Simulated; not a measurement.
Consider BPO4.

Input

```
crystal:
  lattice:
    - [-2.0995077058, 2.0995077058, 3.2957249084]
    - [2.0995077058, -2.0995077058, 3.2957249084]
    - [2.0995077058, 2.0995077058, -3.2957249084]
  atoms:
    - { symbol: B, position: [0.75, 0.25, 0.5] }
    - { symbol: P, position: [0.0, 0.0, 0.0] }
    - { symbol: O, position: [0.3872649224, 0.2827790924, 0.4159610421] }
    - { symbol: O, position: [0.7172209076, 0.1331819496, 0.10448583] }
    - { symbol: O, position: [0.8668180504, 0.9713038804, 0.5840389579] }
    - { symbol: O, position: [0.0286961196, 0.6127350776, 0.89551417] }
basis:
  ecutwfc: 420
kpoints:
  mp_grid: { grid: [8, 8, 8] }
hamiltonian:
  xc: pbe
scf:
  occupations: { method: gaussian, width: 0.02 }
output:
  forces: true
  stress: true
  eigenvalues: true
  write_density: true
  write_potential: true
  elf: true
  volumetric_format: npy
relax:
  adjacent_minimum: "off"
  f_tol: 0.01
  max_steps: 30
  cell: { stress_tol: 0.1, fix: [volume] }
```

Launched as:

```sh
dft run input.yaml --threads 1 --pin off --max-ram 2560MiB --backend cpu --events-out ev --progress --plain --runs-dir out
```

Below, planes, directions and counts refer to the conventional cell (a = 4.18 Å, b = 4.18 Å, c = 6.66 Å, α = 90.00°, β = 90.00°, γ = 90.00°).

The fields are those of the relaxed geometry.

Space group I-4; changed on purpose from its base cell (volume × 0.88, shape and atoms relaxed); computed pressure about 9 GPa in this cell.

These are results of DFT PBE, scalar-relativistic, plane waves, PAW, not measurements.

**What will maps of the valence pseudo-density and electron localisation function show?**

P–O (1.54 Å): the density is about 1.7 e/Å³ at the midpoint; the ELF peaks at about 0.85 between the atoms (a polar covalent bond).

**Metal or insulator at this level of theory?**

It is gapped, with a Kohn–Sham gap of 7.7 eV at the computed k-points, an upper bound to the gap of this method.

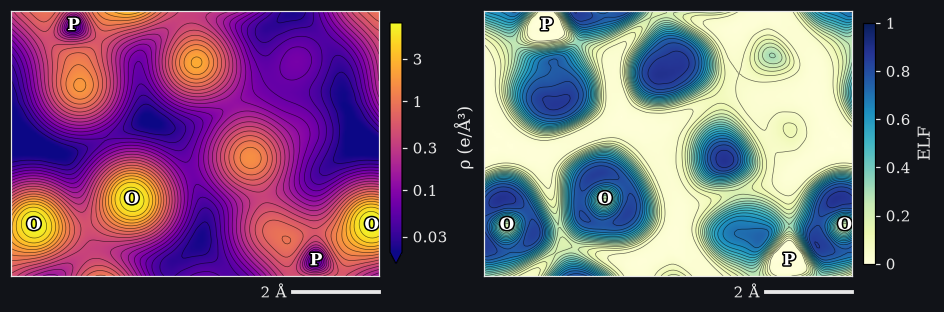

Computed valence pseudo-density and electron localisation function on the (111) plane of the conventional cell, in this order. Atoms just off the plane (B, 0.7 Å away and O, 0.5 Å away) can leave unmarked features too.

The density is the valence pseudo-density of a PAW calculation; it isn't the true density close to the nuclei.

Time and hardware: the PBE fixed-volume relaxation behind this (6 atoms in its input) took 89 s on one thread of Arm Neoverse V1. The host was shared, so the time is rough. The program was a development build.
